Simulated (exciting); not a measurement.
# HgPd: 7 runs along one coordinate

System: HgPd (P4/mmm, 2 atoms in the cell).
Method: Kohn-Sham DFT of a periodic cell, PBEsol, all-electron LAPW+lo, shipped species files, no spin polarisation (exciting sodium).

The 7 runs differ only in the geometry, by an even scaling of the cell at fixed fractional positions. The structure derives from an entry of the Crystallography Open Database.

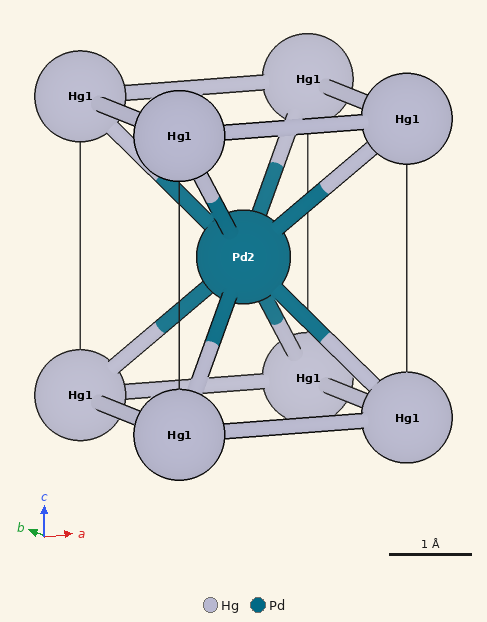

Figure 1. The structure of run 4 (ball-and-stick view of the cell of the calculation, seen slightly off an axis; atoms are numbered from 1 in the order of the input). An atom can appear more than once, as a periodic image.

**Input of run 4**
```
<input>
  <title>HgPd</title>
  <structure speciespath="./" tshift="false">
    <crystal scale="1">
      <basevect>5.718311253118 0.000000000000 0.000000000000</basevect>
      <basevect>0.000000000000 5.718311253118 0.000000000000</basevect>
      <basevect>0.000000000000 0.000000000000 6.995766113365</basevect>
    </crystal>
    <species speciesfile="Hg.xml" rmt="2.3">
      <atom coord="0.000000000000 0.000000000000 0.000000000000"/>
    </species>
    <species speciesfile="Pd.xml" rmt="2.3">
      <atom coord="0.500000000000 0.500000000000 0.500000000000"/>
    </species>
  </structure>
  <groundstate do="fromscratch" ngridk="9 9 7" rgkmax="9" gmaxvr="14" lmaxapw="10" lmaxmat="10" lmaxvr="8" xctype="GGA_PBE_SOL" stype="Fermi Dirac" swidth="0.00183747" nempty="14" ValenceRelativity="iora*" epsengy="1e-05" epspot="1e-05" maxscl="60" tforce="true" outputlevel="normal"/>
</input>
```

Command:
```bash
OMP_NUM_THREADS=1 exciting_smp
```

Lattice vectors (Å) and fractional positions of run 4:
```
   3.026000    0.000000    0.000000
   0.000000    3.026000    0.000000
   0.000000    0.000000    3.702000
Hg  0.000000  0.000000  0.000000
Pd  0.500000  0.500000  0.500000
```

Run 6 has the same physical settings and fractional positions; its lattice vectors (Å) are:
```
   3.065820    0.000000    0.000000
   0.000000    3.065820    0.000000
   0.000000    0.000000    3.750716
```

**Results, with one run withheld**

```tsv
run	volume per atom (Å³)	free energy per atom, from the lowest run given (meV)
1	15.932	33.24
2	16.271	14.24
3	16.610	3.44
4	16.949	0.00
5	17.288	2.34
6	17.627	?
7	17.966	23.43
```

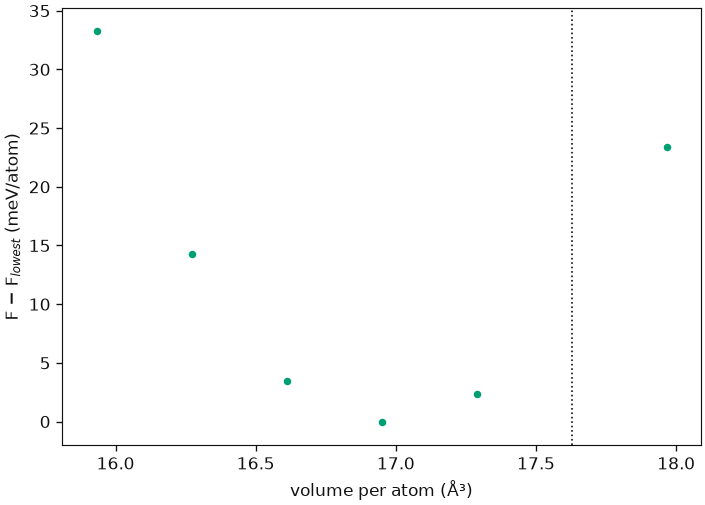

Figure 2. Free energy per atom of the runs given; the dotted line marks run 6.

Estimate the energy of run 6 from the others.

A cubic polynomial in V^(−2/3) (the Birch–Murnaghan form), fitted to the 6 runs given, misses them by at most 0.16 meV per atom. With x = V^(−2/3) − 0.15236 Å⁻², it reads F = 0.48824 + 1425.7 x + 7.7342e+05 x² + 4.1249e+06 x³ (meV per atom). At run 6 it gives 10.54 meV per atom, and the run itself gives 10.73. The fit has its minimum at 16.970 Å³ per atom, where V d²F/dV² gives 147 GPa. Cell shape and fractional positions are held, so this is the stiffness under even scaling; the relaxed bulk modulus wasn't computed.

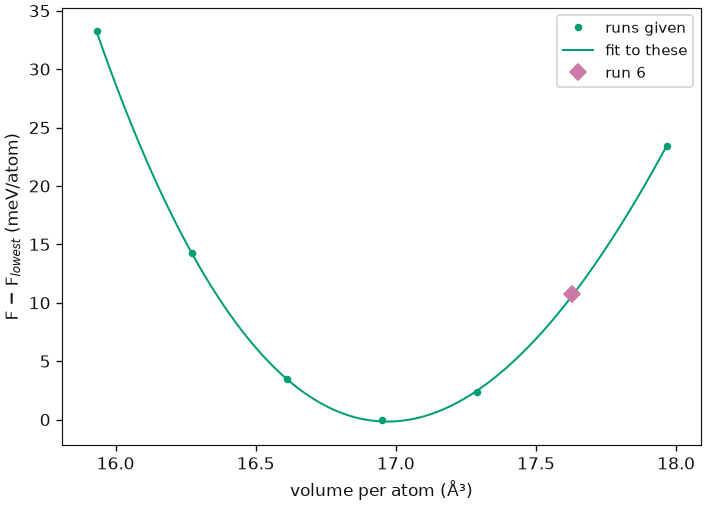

Figure 3. The fit and the withheld run.

**Some lines of the output (run 6)**
```
[...]
 Absolute change in total energy   (target) :  0.336212E-03  ( 0.100000E-04)
 Total energy                               :    -24701.08968130
 Fermi energy                               :         0.35040786
 DOS at Fermi energy (states/Ha/cell)       :        13.41906291
 Absolute change in total energy   (target) :  0.246508E-04  ( 0.100000E-04)
 Total energy                               :    -24701.08968534
 Fermi energy                               :         0.35040787
 DOS at Fermi energy (states/Ha/cell)       :        13.41908643
 Absolute change in total energy   (target) :  0.403943E-05  ( 0.100000E-04)
 Total energy                               :    -24701.08969197
 DOS at Fermi energy (states/Ha/cell)       :        13.41909026
 Absolute change in total energy   (target) :  0.662680E-05  ( 0.100000E-04)
 Total energy                               :    -24701.08969179
 DOS at Fermi energy (states/Ha/cell)       :        13.41909014
```

Notes: Spin–orbit coupling is left out, which matters for Hg.

Wall-clock times with 2 atoms in the input: PBEsol single point, 99 s; PBEsol equation of state (6 runs), 91 s to 1.8 min each. They ran on one thread of Arm Neoverse V1. Each time covers all that its run computed. The hosts were shared with other jobs.
